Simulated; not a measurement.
```
Ag Rh O
1.0
     3.11844    0.00000    0.00000
    -1.55922    2.70064    0.00000
     0.00000    0.00000   18.99937
Ag Rh O
3 3 6
Direct
  0.00000 0.00000 0.00000
  0.66667 0.33333 0.33333
  0.33333 0.66667 0.66667
  0.33333 0.66667 0.16667
  0.00000 0.00000 0.50000
  0.66667 0.33333 0.83333
  0.66667 0.33333 0.22031
  0.33333 0.66667 0.55364
  0.00000 0.00000 0.88697
  0.00000 0.00000 0.11302
  0.66667 0.33333 0.44636
  0.33333 0.66667 0.77969
```

Space group R-3m; the calculation finds a residual pressure of about −7 GPa at this fixed cell. The cell comes from a database of computed structures, not from a measurement.

Theory: DFT r2SCAN, scalar-relativistic, plane waves, PAW.

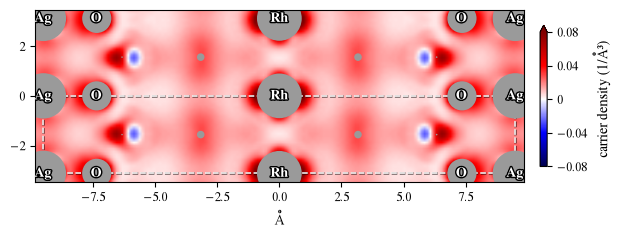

AgRhO$_{2}$. Where the hole sits when 0.1 electron is taken from the 4-atom cell of the calculation (uniform compensating background, atoms fixed); the change of density for each carrier, counted positive where the carrier is: a map on the (11̄0) plane of the conventional cell, with grey discs over the atomic cores. Cores are masked to 0.9 Å (Ag), 0.9 Å (Rh) and 0.6 Å (O).

In a PAW calculation such maps are meaningful between the atoms, not at the nuclei.

**Describe the change of density.**

Summed over atomic cells sized by the Bader volumes, the hole divides as Ag about 35 %, O about 35 % and Rh about 30 %; these cells fill 35 % (Ag), 25 % (Rh) and 40 % (O) of the volume, so no element is strongly preferred.
Over the whole cell, outside the cores, it is densest at the edge of the masked core of Rh.
The counter-flow of charge adds up to under 0.1 e for each carrier.
These are shares of the net change, screening included; the states that take the carrier can be more concentrated.

Cost: of two timed runs behind this (inputs of 4 atoms), the shorter took 63 s of wall time and the longer 90 s, on one thread of AMD EPYC 7R43 (Zen 3). Launch command: `dft run input.yaml --threads 1 --pin off --max-ram 2560MiB --backend cpu --events-out ev --progress --plain --runs-dir out`. The hosts were shared, so the times are rough. The program was a development build.
